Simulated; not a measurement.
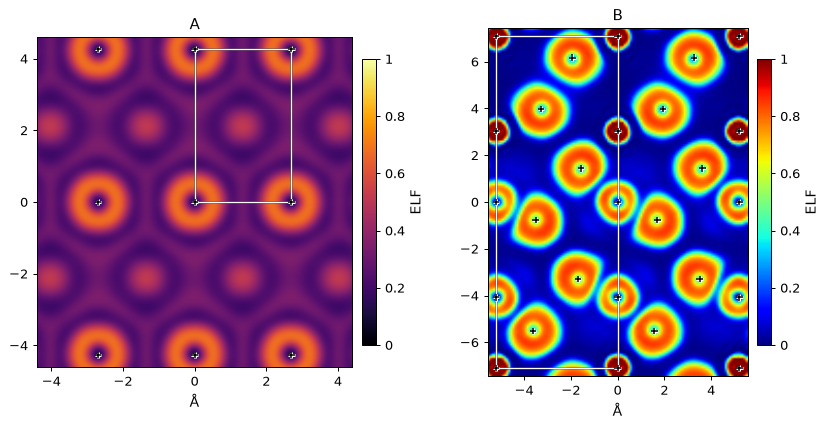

The ELF of 2 systems, each on a plane through atoms (crosses mark nuclei in the plane).

Computed with an electronic-structure code, DFT r2SCAN, scalar-relativistic, plane waves, PAW.

System 1: Ru, the (100) plane of the conventional cell. Space group P6₃/mmc; a structure from a database of computed crystals, not necessarily the ambient phase; computed without spin polarisation.

```
Ru
1.0
     2.70246    0.00000    0.00000
    -1.35123    2.34040    0.00000
     0.00000    0.00000    4.26584
Ru
2
Direct
  0.33333 0.66667 0.25000
  0.66667 0.33333 0.75000
```

System 2: LiNbO3, the (100) plane of the conventional cell. Space group R-3.

```
Li Nb O
1.0
    -2.60451    4.51114    0.00000
     5.20901    0.00000    0.00000
     0.00000    0.00000  -14.21596
Li Nb O
6 6 18
Direct
  0.66667 0.33333 0.97666
  0.00000 0.00000 0.64332
  0.33333 0.66667 0.30999
  0.66667 0.33333 0.69001
  0.00000 0.00000 0.35668
  0.33333 0.66667 0.02334
  0.00000 0.00000 0.85622
  0.33333 0.66667 0.52289
  0.66667 0.33333 0.18956
  0.33333 0.66667 0.81044
  0.66667 0.33333 0.47711
  0.00000 0.00000 0.14378
  0.02885 0.31725 0.75556
  0.36218 0.98392 0.42223
  0.69551 0.65058 0.08889
  0.28840 0.97115 0.75556
  0.62174 0.63782 0.42223
  0.95507 0.30449 0.08889
  0.68275 0.71160 0.75556
  0.01608 0.37826 0.42223
  0.34942 0.04493 0.08889
  0.30449 0.34942 0.91111
  0.63782 0.01608 0.57777
  0.97115 0.68275 0.24444
  0.04493 0.69551 0.91111
  0.37826 0.36218 0.57777
  0.71160 0.02885 0.24444
  0.65058 0.95507 0.91111
  0.98392 0.62174 0.57777
  0.31725 0.28840 0.24444
```

Question: Which map belongs to which system?

Answer: Panel A is system 1, Ru: the plane holds Ru. Ru–Ru (2.70 Å): the ELF is about 0.30 at the midpoint. Panel B is system 2, LiNbO3: the plane holds Li, Nb and O. Nb–O (1.88 Å): the ELF peaks at about 0.80 in the valence shell of O, 0.6 Å from its nucleus, and drops to about 0.30 between the two atoms (no shared electron pair shows on this line).

Time and hardware: of two timed runs behind this (r2SCAN cell relaxation; inputs of 2 to 10 atoms), the shorter took 48 s of wall time and the longer 53 s, on 1 to 2 threads of AMD EPYC 7R43 (Zen 3) or Arm Neoverse V2. Launch command of the longer: `dft run input.yaml --threads 1 --pin off --max-ram 2560MiB --backend cpu --events-out ev --progress --plain --runs-dir out`. The hosts were shared with other jobs. The program was a development build.
